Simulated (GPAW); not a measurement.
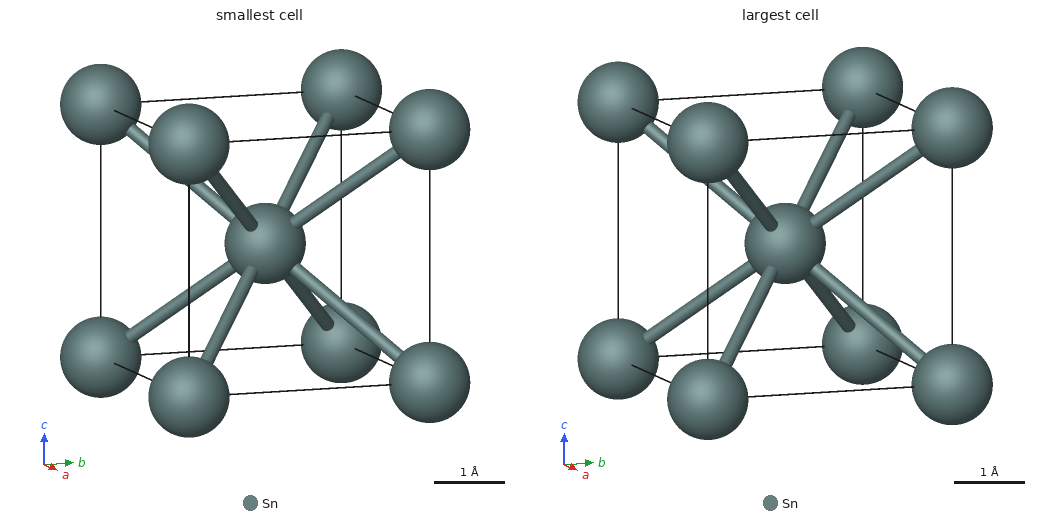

Sn, body-centred cubic (W type), space group Im-3m (No. 229), relaxed (cell and atoms, zero pressure) with five choices of dispersion term on top of PBEsol; the smallest and the largest of the relaxed conventional cells are drawn to one scale (sticks follow a distance rule). The start was a structure listed in the Materials Project. This isn't the form of Sn at room conditions, which is tetragonal (white tin).

Alike in all runs: GPAW 26.7.0; functional PBEsol; potentials PAW data sets generated in the run's folder for this functional; cutoff 600 eV; k mesh 10 × 10 × 10 on the run's cell of 1 atom; occupations fermi-dirac, width 0.05 eV; no spin polarisation; no spin-orbit coupling. All runs are metallic.

| level | volume (Å³/atom) | a (Å) |
| --- | --- | --- |
| D3(BJ) | ? | ? |
| D4 | 25.14 | 3.691 |
| D3 | 25.27 | 3.697 |
| none | 25.85 | 3.725 |
| D3(BJ)-ATM | 24.78 | 3.673 |

**What does D3(BJ) give?**

Volume 24.69 Å³/atom; a 3.669 Å. That is the smallest volume of all.

**Order the levels by the relaxed volume, smallest first.**

D3(BJ) (24.69 Å³/atom), D3(BJ)-ATM (24.78 Å³/atom), D4 (25.14 Å³/atom), D3 (25.27 Å³/atom), none (25.85 Å³/atom). Rows within a few tenths of a per cent can't be told apart.

Caveat: the grids may change between steps; pairwise dispersion terms can overbind metals strongly.

Run times: 5 timed runs behind this took 21 to 27 s of wall time each (median 22 s), on one thread of Intel Xeon 6975P-C (Granite Rapids). For example: PBEsol+D3 cell relaxation, 21 s; PBEsol cell relaxation, 21 s; PBEsol+D4 cell relaxation, 22 s; PBEsol+D3(BJ) cell relaxation, 24 s. Each time covers all that its run computed. The hosts were shared, so the times are rough.
